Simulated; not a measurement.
## Elastic-constant calculation, with input and output: Hf2S (part 2 of 2)

Continued. System: Hf2S (6 atoms in the cell). Method: DFT LDA, scalar-relativistic, plane waves, PAW, no spin polarisation; cutoff 420 eV, 12×12×4 k-mesh, Fermi–Dirac smearing of 0.15 eV. The structure derives from a Materials Project entry. It belongs to a series of runs on one base structure; here: elastic constants, atoms clamped.

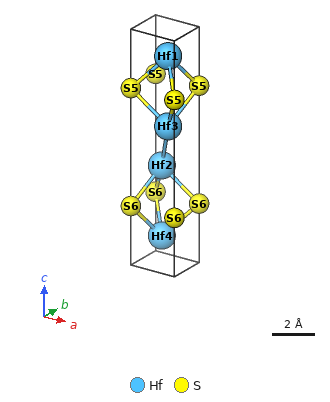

Figure 1. The input geometry (ball-and-stick view of the cell of the calculation, seen slightly off an axis; atoms are numbered from 1 in the order of the input).

Output, continued
```
SCF iter   1: F=—  HF=-63653.364237 eV  |F-HF|=—  |Δ(HF+E_count)|=         —  Δρ=4.21e-4  dr2=1.67e-4  ethr=8.59e-8  ⟨swp⟩=3.0  Hψ=48788  notcnv=0  defer=161
preconditioner: auto → Kerker (q_TF=auto, 2.751 Å⁻¹)  [metal: Δε(μ)=0.013 eV  Ē_g=17.807 eV  σ=0.150 eV  W_gap=0.02  n_scr=52 (ndim 8)  ℏωp=36.7 eV  f_vac=0.000  D(μ)=2.62/eV (n_scr^D=6)]
SCF iter   2: F=—  HF=-63653.364194 eV  |F-HF|=—  |Δ(HF+E_count)|=   4.27e-5  Δρ=2.53e-4  dr2=6.49e-5  ethr=8.59e-8  ⟨swp⟩=1.4  Hψ=12414  notcnv=0  defer=161
SCF iter   3: F=—  HF=-63653.364167 eV  |F-HF|=—  |Δ(HF+E_count)|=   2.70e-5  Δρ=2.87e-5  dr2=7.39e-7  ethr=5.59e-8  ⟨swp⟩=2.0  Hψ=18749  notcnv=0  defer=161
SCF iter   4: F=—  HF=-63653.364150 eV  |F-HF|=—  |Δ(HF+E_count)|=   1.70e-5  Δρ=5.21e-6  dr2=1.70e-8  ethr=6.37e-10  ⟨swp⟩=2.0  Hψ=20831  notcnv=0  defer=161
SCF iter   5: F=—  HF=-63653.364150 eV  |F-HF|=—  |Δ(HF+E_count)|=   2.66e-9  Δρ=8.91e-7  dr2=7.65e-10  ethr=1.46e-11  ⟨swp⟩=2.3  Hψ=21265  notcnv=0  defer=161
SCF iter   6: F=—  HF=-63653.364150 eV  |F-HF|=—  |Δ(HF+E_count)|=  2.76e-10  Δρ=5.32e-7  dr2=3.39e-10  ethr=6.60e-13 (applied; sched 1.00e-12)  ⟨swp⟩=2.3  Hψ=22198  notcnv=0  defer=209
SCF iter   7: F=—  HF=-63653.364150 eV  |F-HF|=—  |Δ(HF+E_count)|=  5.53e-10  Δρ=1.20e-7  dr2=1.31e-11  ethr=2.92e-13 (applied; sched 1.00e-12)  ⟨swp⟩=2.3  Hψ=21748  notcnv=0  defer=224
SCF iter   8: F=—  HF=-63653.364150 eV  |F-HF|=—  |Δ(HF+E_count)|=  1.46e-11  Δρ=2.26e-8  dr2=5.65e-13  ethr=1.13e-14 (applied; sched 1.00e-12)  ⟨swp⟩=2.0  Hψ=21182  notcnv=0  defer=232
SCF iter   9: F=—  HF=-63653.364150 eV  |F-HF|=—  |Δ(HF+E_count)|=  1.46e-11  Δρ=1.56e-8  dr2=4.11e-13  ethr=1.00e-12  ⟨swp⟩=6.0  Hψ=53593  notcnv=0
SCF iter  10: F=-63653.364150 eV  HF=-63653.364150 eV  |F-HF|=0.00e0  |Δ(HF+E_count)|=  1.46e-11  Δρ=4.05e-9  dr2=3.43e-14  ethr=1.00e-12  ⟨swp⟩=3.8  Hψ=50268  notcnv=0
SCF 6 converged in 10 iterations: F = -63653.364150 eV  dr2 = 3.43e-14
iter 1 solved again at ethr=6.12e-11 eV; its pass at ethr=3.10e-3 eV (dr2=7.10e-8 eV) is discarded
SCF iter   1: F=—  HF=-63653.364150 eV  |F-HF|=—  |Δ(HF+E_count)|=         —  Δρ=7.09e-6  dr2=6.78e-8  ethr=6.12e-11  ⟨swp⟩=3.1  Hψ=55865  notcnv=0  defer=139
SCF iter   2: F=—  HF=-63653.364150 eV  |F-HF|=—  |Δ(HF+E_count)|=   1.10e-8  Δρ=4.28e-6  dr2=2.79e-8  ethr=5.84e-11  ⟨swp⟩=1.0  Hψ=11904  notcnv=0  defer=139
SCF iter   3: F=—  HF=-63653.364150 eV  |F-HF|=—  |Δ(HF+E_count)|=   7.12e-9  Δρ=6.75e-7  dr2=9.22e-10  ethr=2.40e-11  ⟨swp⟩=2.0  Hψ=16581  notcnv=0  defer=139
SCF iter   4: F=—  HF=-63653.364150 eV  |F-HF|=—  |Δ(HF+E_count)|=  3.35e-10  Δρ=4.33e-7  dr2=3.55e-10  ethr=7.95e-13 (applied; sched 1.00e-12)  ⟨swp⟩=2.1  Hψ=20621  notcnv=0  defer=170
SCF iter   5: F=—  HF=-63653.364150 eV  |F-HF|=—  |Δ(HF+E_count)|=  1.82e-10  Δρ=1.69e-7  dr2=6.14e-11  ethr=3.06e-13 (applied; sched 1.00e-12)  ⟨swp⟩=2.0  Hψ=21464  notcnv=0  defer=222
SCF iter   6: F=—  HF=-63653.364150 eV  |F-HF|=—  |Δ(HF+E_count)|=  2.91e-11  Δρ=4.17e-8  dr2=5.87e-12  ethr=5.29e-14 (applied; sched 1.00e-12)  ⟨swp⟩=2.0  Hψ=19029  notcnv=0  defer=232
SCF iter   7: F=—  HF=-63653.364150 eV  |F-HF|=—  |Δ(HF+E_count)|=  7.28e-12  Δρ=1.47e-8  dr2=4.51e-13  ethr=5.06e-15 (applied; sched 1.00e-12)  ⟨swp⟩=2.0  Hψ=15385  notcnv=0  defer=233
SCF iter   8: F=-63653.364150 eV  HF=-63653.364150 eV  |F-HF|=2.91e-11  |Δ(HF+E_count)|=  1.46e-11  Δρ=3.27e-9  dr2=1.64e-14  ethr=1.00e-12  ⟨swp⟩=5.2  Hψ=48682  notcnv=0
SCF 7 converged in 8 iterations: F = -63653.364150 eV  dr2 = 1.64e-14
SCF converged after 13 iterations
Free energy (F): -63653.365106 eV
Harris-Foulkes:  -63653.365106 eV  (|F-HF|=0.00e0)
Internal energy: -63653.161038 eV  (E = F + TS)
E sigma→0 (E₀):  -63653.263072 eV
Entropy (-TS):   -0.204068 eV (-34.011 meV/atom)
Fermi energy:    18.999132 eV
--- Per-component energies (eV) ---
  E_band       = 160.764477
  E_kinetic    = 1924.526309
  E_local      = -21793.142724  (includes V_loc(G=0)·N_el)
  E_nonlocal   = -4872.717992
  E_hartree    = 10252.898267
  E_xc         = -1388.779534
  E_vxc        = -1249.747482  (∫ρ·V_xc dr)
  E_paw        = -27881.206414  (= ΣΔE_a)
  E_vpaw       = 5646.049833  (= ΣTr[D̂ρ^β])
  E_aug_tail   = -0.000003  (compensation charges beyond the density's cutoff)
  E_ewald      = -19904.874312
  E_core_change = 10.135365  (= ΣΔE_core)
  E_smearing   = -0.204068  (= −TS)
  E_closure    = -0.000000  (closes the sum)
  Σ components = -63653.365106   (vs F -63653.365106, Δ=0.00e0)
--- Forces (eV/Å), atoms counted from 1 ---
  atom   1  Hf     0.00000000     0.00000000    -0.00002006
  atom   2  Hf     0.00000000    -0.00000000    -0.00002006
  atom   3  Hf    -0.00000000     0.00000000     0.00002006
  atom   4  Hf     0.00000000    -0.00000000     0.00002006
  atom   5  S     -0.00000000     0.00000000     0.00000000
  atom   6  S      0.00000000     0.00000000     0.00000000
  max |Σ_I F_I| component: 3.24e-17 eV/Å
--- Stress (GPa, compression-positive) ---
       -0.000146      -0.000000       0.000000
       -0.000000      -0.000146       0.000000
        0.000000       0.000000      -0.000199
  P = ⅓ Tr σ = -0.0002 GPa (-0.002 kbar)
--- Band table (eV; the first three rows and the last of 57) ---
  k-point 0: bands = ["-42.9684", "-42.9645", "-42.9153", "-42.9114", "-12.0963", "-11.9521", "-11.5925", "-11.4754", "-11.4754", "-11.4640", "-11.4640", "-11.4331", "-11.3692", "-11.3692", "-11.3575", "-11.3575", "3.5563", "3.7003", "7.0131", "7.0182", "7.0182", "7.0282", "7.0311", "7.0311", "7.0324", "7.0324", "7.0380", "7.0380", "7.0410", "7.0416", "7.0558", "7.0608", "7.0629", "7.0679", "7.0679", "7.0685", "7.0689", "7.0689", "7.0758", "7.0758", "7.0840", "7.0840", "7.1105", "7.1106", "7.1144", "7.1145", "11.0542", "12.0016", "14.5507", "15.6432", "15.6432", "15.8520", "15.8520", "15.8959", "17.6556", "18.9404", "18.9976", "19.5110", "19.5110", "19.5929", "19.5929", "19.8909", "19.8909", "20.9505", "20.9505", "21.6364", "22.0919", "22.0919", "22.3621", "22.3621", "22.5596", "23.0634", "23.0634", "24.0772"]
  k-point 1: bands = ["-42.9679", "-42.9651", "-42.9147", "-42.9120", "-12.0798", "-11.9801", "-11.5623", "-11.4739", "-11.4739", "-11.4658", "-11.4658", "-11.4519", "-11.3673", "-11.3673", "-11.3590", "-11.3590", "3.5768", "3.6786", "7.0143", "7.0197", "7.0197", "7.0242", "7.0285", "7.0285", "7.0334", "7.0334", "7.0371", "7.0371", "7.0425", "7.0439", "7.0535", "7.0585", "7.0658", "7.0692", "7.0697", "7.0697", "7.0700", "7.0700", "7.0756", "7.0756", "7.0823", "7.0823", "7.1106", "7.1106", "7.1144", "7.1145", "11.1642", "11.8187", "14.7904", "15.6717", "15.6717", "15.7303", "15.8191", "15.8191", "17.7125", "18.3647", "19.4402", "19.4402", "19.5300", "19.5300", "19.6981", "20.1615", "20.1615", "21.0211", "21.0211", "21.2147", "21.7180", "21.7180", "22.1534", "22.1534", "22.9824", "23.4940", "23.4940", "24.1169"]
  k-point 2: bands = ["-42.9665", "-42.9665", "-42.9133", "-42.9133", "-12.0351", "-12.0351", "-11.5019", "-11.5019", "-11.4700", "-11.4700", "-11.4700", "-11.4700", "-11.3630", "-11.3630", "-11.3630", "-11.3630", "3.6271", "3.6271", "7.0182", "7.0182", "7.0236", "7.0236", "7.0236", "7.0236", "7.0352", "7.0352", "7.0352", "7.0352", "7.0446", "7.0446", "7.0543", "7.0543", "7.0687", "7.0687", "7.0713", "7.0713", "7.0713", "7.0713", "7.0781", "7.0781", "7.0781", "7.0781", "7.1106", "7.1106", "7.1144", "7.1144", "11.4589", "11.4589", "15.2924", "15.2924", "15.7432", "15.7432", "15.7432", "15.7432", "17.9370", "17.9370", "19.4387", "19.4387", "19.4387", "19.4387", "20.4802", "20.4802", "20.6910", "20.6910", "20.6910", "20.6910", "21.7558", "21.7558", "21.7558", "21.7558", "23.6669", "23.6669", "23.9813", "23.9813"]
  k-point 56: bands = ["-42.9158", "-42.9158", "-42.9122", "-42.9122", "-11.8937", "-11.8937", "-11.8503", "-11.8503", "-11.8338", "-11.8338", "-11.6257", "-11.6257", "-11.5401", "-11.5401", "-11.4842", "-11.4842", "4.9471", "4.9471", "7.0298", "7.0298", "7.0400", "7.0400", "7.0421", "7.0421", "7.0432", "7.0432", "7.0501", "7.0501", "7.0533", "7.0533", "7.0592", "7.0592", "7.0597", "7.0597", "7.0631", "7.0631", "7.0733", "7.0733", "7.0777", "7.0777", "7.0968", "7.0968", "7.0970", "7.0970", "7.1300", "7.1300", "12.4308", "12.4308", "12.7003", "12.7003", "13.4303", "13.4303", "17.3422", "17.3422", "17.8538", "17.8538", "18.3612", "18.3612", "19.1991", "19.1991", "21.3060", "21.3060", "21.9982", "21.9982", "22.4947", "22.4947", "23.2183", "23.2183", "23.4114", "23.4114", "25.0764", "25.0764", "25.6074", "25.6074"]
--- Elastic constants: 3 strain directions × 2 members + reference (group order 24) ---
  dense FFT box of the reference and of every strained cell: 24×24×80
  strains applied: 11, 33, 23; error gains: componentwise 1.00 (the most a stress slope's error grows in a printed constant), spectral 1.41 (1 for all six strains in a standard setting)
  C = ∂σ_k/∂η_j (tension-positive GPa; Voigt order 11 22 33 23 13 12):
       242.716     75.648    106.147      0.000      0.000     -0.000
        75.648    242.716    106.147      0.000      0.000     -0.000
       106.157    106.157    300.543      0.000      0.000     -0.000
         0.000      0.000      0.000    111.162     -0.000      0.000
         0.000      0.000      0.000     -0.000    111.162      0.000
         0.000      0.000      0.000      0.000      0.000     83.534
  reference stress σ⁰ (GPa):      0.000      0.000      0.000     -0.000     -0.000      0.000
  C* (energy form; C + prestress term) asymmetry max|C*_kj − C*_jk| = 1.032e-2 GPa — a small one proves nothing (zero by symmetry where the batch's group is 432, −43m or m−3m); a large one is finite-difference/SCF noise where every solve meets its electron count
  moduli (Voigt/Reuss/Hill, GPa): K = 151.32/147.82/149.57   G = 94.37/92.00/93.19   E = 231.49   ν = 0.242
  mechanically stable: yes (min eigenvalue of sym C = 83.53 GPa)
  strain η (Voigt 11):  stress-route row diagonal C_11 = 242.72 GPa, energy-path curvature d²(F+E_count+ΔE)/dδ²/Ω₀ = 242.69 GPa
         δ    σ_11 (GPa)             F (eV)   n_scf  n_hpsi   n_pw
    -5.000e-3      -1.2361      -63653.3629933      11  219818   2191
     5.000e-3       1.1911      -63653.3630441       8  174139   2209
  strain η (Voigt 33):  stress-route row diagonal C_33 = 300.54 GPa, energy-path curvature d²(F+E_count+ΔE)/dδ²/Ω₀ = 300.51 GPa
         δ    σ_33 (GPa)             F (eV)   n_scf  n_hpsi   n_pw
    -5.000e-3      -1.5232      -63653.3624970      11   95182   2198
     5.000e-3       1.4822      -63653.3625396       9   79295   2213
  strain η (Voigt 23):  stress-route row diagonal C_44 = 111.16 GPa, energy-path curvature d²(F+E_count+ΔE)/dδ²/Ω₀ = 111.16 GPa
         δ    σ_23 (GPa)             F (eV)   n_scf  n_hpsi   n_pw
    -5.000e-3      -0.5558      -63653.3641503      10  295252   2198
     5.000e-3       0.5558      -63653.3641503       8  213733   2198
```

File elastic.tsv
```
# convention: tension-positive GPa; Voigt order 11 22 33 23 13 12; engineering shear strains; stresses and constants hold the Pulay correction, whose part of sigma0, of c and of each member's stress the lines and columns named pulay_correction_..._gpa give (of c_energy it is that of c and, on the columns of strains 1 to 3, that of sigma0; of a layer's constants it is that of c in the plane, times a tenth of its plane spacing in ang); where a line pulay_correction_withheld stands none holds it
# sigma0_gpa = 1.4620139255e-4 1.4620139254e-4 1.9934309165e-4 -0.0000000000e0 -0.0000000000e0 5.5586668393e-16
# pulay_correction_sigma0_gpa = -3.2729542653e-2 -3.2729542653e-2 -3.2158252780e-2 -0.0000000000e0 -0.0000000000e0 -4.0260526424e-18
# c_energy_asymmetry_gpa = 1.0320074635e-2
# group_order = 24
# error_gain_componentwise = 1.0000000000e0	error_gain_spectral = 1.4142135624e0
# k_voigt_gpa = 1.5131999601e2	k_reuss_gpa = 1.4781612574e2	k_hill_gpa = 1.4956806087e2
# g_voigt_gpa = 9.4373051528e1	g_reuss_gpa = 9.2002052603e1	g_hill_gpa = 9.3187552066e1
# youngs_gpa = 2.3148707594e2	poisson = 2.4204934464e-1
# min_eigenvalue_gpa = 8.3534227613e1	stable = true
# k	c_k1_gpa	c_k2_gpa	c_k3_gpa	c_k4_gpa	c_k5_gpa	c_k6_gpa	c_energy_k1_gpa	c_energy_k2_gpa	c_energy_k3_gpa	c_energy_k4_gpa	c_energy_k5_gpa	c_energy_k6_gpa	pulay_correction_c_k1_gpa	pulay_correction_c_k2_gpa	pulay_correction_c_k3_gpa	pulay_correction_c_k4_gpa	pulay_correction_c_k5_gpa	pulay_correction_c_k6_gpa
1	2.4271630474e2	7.5647849513e1	1.0614701694e2	0.0000000000e0	0.0000000000e0	-3.0134309681e-14	2.4271645094e2	7.5647995714e1	1.0614716314e2	0.0000000000e0	0.0000000000e0	-3.0134309681e-14	1.2906110878e-1	7.5350201445e-2	7.8260473946e-2	0.0000000000e0	0.0000000000e0	-1.9859772910e-17
2	7.5647849513e1	2.4271630474e2	1.0614701694e2	0.0000000000e0	0.0000000000e0	-3.2450552305e-14	7.5647995714e1	2.4271645094e2	1.0614716314e2	0.0000000000e0	0.0000000000e0	-3.2450552305e-14	7.5350201445e-2	1.2906110878e-1	7.8260473946e-2	0.0000000000e0	0.0000000000e0	-1.8766522044e-17
3	1.0615728387e2	1.0615728387e2	3.0054305392e2	0.0000000000e0	0.0000000000e0	-4.7721285049e-14	1.0615748322e2	1.0615748322e2	3.0054325326e2	0.0000000000e0	0.0000000000e0	-4.7721285049e-14	7.8088004719e-2	7.8088004719e-2	1.2743608466e-1	0.0000000000e0	0.0000000000e0	-3.4532453200e-17
4	0.0000000000e0	0.0000000000e0	0.0000000000e0	1.1116159617e2	-2.8054588592e-15	0.0000000000e0	0.0000000000e0	0.0000000000e0	0.0000000000e0	1.1116159617e2	-2.8054588592e-15	0.0000000000e0	0.0000000000e0	0.0000000000e0	0.0000000000e0	1.8653380429e-2	-2.2950864225e-18	0.0000000000e0
5	0.0000000000e0	0.0000000000e0	0.0000000000e0	-6.3581725380e-15	1.1116159617e2	0.0000000000e0	0.0000000000e0	0.0000000000e0	0.0000000000e0	-6.3581725380e-15	1.1116159617e2	0.0000000000e0	0.0000000000e0	0.0000000000e0	0.0000000000e0	-8.4948352589e-19	1.8653380429e-2	0.0000000000e0
6	1.5825706386e-15	1.1108706943e-14	1.2434497878e-14	0.0000000000e0	0.0000000000e0	8.3534227613e1	2.1384373225e-15	1.1664573627e-14	1.2990364561e-14	0.0000000000e0	0.0000000000e0	8.3534227613e1	2.0080294944e-18	1.2064018319e-17	9.2518585365e-18	0.0000000000e0	0.0000000000e0	2.6855453667e-2
```

This output came from the following input.

Input
```yaml
crystal:
  lattice:
    - [3.3128261917, 0.0, 0.0]
    - [-1.6564130959, 2.8689916403, 0.0]
    - [0.0, 0.0, 11.6063249251]
  atoms:
    - { symbol: Hf, position: [0.6666666667, 0.3333333333, 0.898830511] }
    - { symbol: Hf, position: [0.3333333333, 0.6666666667, 0.398830511] }
    - { symbol: Hf, position: [0.6666666667, 0.3333333333, 0.601169489] }
    - { symbol: Hf, position: [0.3333333333, 0.6666666667, 0.101169489] }
    - { symbol: S, position: [0.0, 0.0, 0.75] }
    - { symbol: S, position: [0.0, 0.0, 0.25] }
basis:
  ecutwfc: 420
kpoints:
  mp_grid: { grid: [12, 12, 4] }
hamiltonian:
  xc: lda
scf:
  occupations: { method: fermi_dirac, width: 0.15 }
output:
  forces: true
  stress: true
  eigenvalues: true
elastic:
  mode: clamped_ion
  amplitude: 0.005
  stencil: two_point
```

Command:
```bash
dft run input.yaml --threads 2 --pin off --max-ram 6144MiB --backend cpu --events-out ev --progress --plain --runs-dir out
```

Summary

- outcome: converged
- space group (tolerance 0.01 Å): P6₃/mmc (194)
- electrons treated: 116
- free energy: −63653.3651 eV
- Fermi energy: 18.999 eV
- gap on the k-point mesh: none (metallic)
- pressure: 0.00 GPa
- bulk modulus (Hill): 149.6 GPa
- shear modulus (Hill): 93.2 GPa
- largest force (length of the vector): under 0.001 eV/Å
- elastic stability: stable
- hardware: 2 threads of AMD EPYC (Zen 3), 32 GiB of memory available, shared host
- wall time: 2.8 min (CPU time 5.5 min)
- peak memory: 1.3 GiB

Remarks

Results are sensitive to the k-point mesh. Spin–orbit coupling is left out, which matters for Hf.
